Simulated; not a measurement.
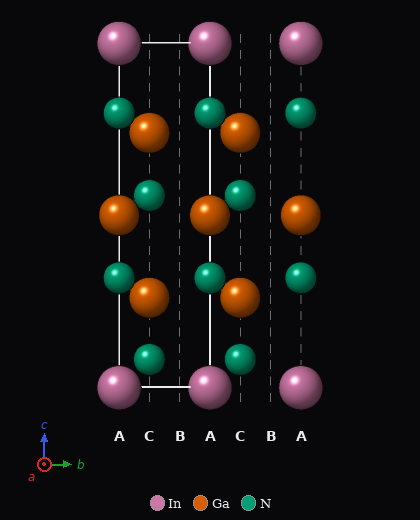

The picture looks along a close-packed row of the hexagonal mesh; c points upwards. The dashed lines mark the three columns A (0, 0), B (1/3, 2/3) and C (2/3, 1/3). The sequence starts with the first layer at or above the cell's origin.

InGa₃N₄ (space group P3m1, No. 156): the geometry relaxed with DFT PBEsol, scalar-relativistic, plane waves, PAW.

**List the layers of one repeat.**

In(A) – N(C) – Ga(C) – N(A) – Ga(A) – N(C) – Ga(C) – N(A) (eight layers in 10.71 Å).

**How are the N layers alone stacked?**

N layers alone: CACA, the hexagonal close-packed type.

**Which positions between or in the N layers do the other atoms fill?**

Ga: three tetrahedral sites; In: one tetrahedral site in each hexagonal cell.

Run time: a run of the PBEsol cell relaxation behind this (8 atoms in its input) took 57 s (wall time) on 4 threads of Arm Neoverse V1, with a peak memory of 0.59 GiB. The host was shared with other jobs. The program was a development build.
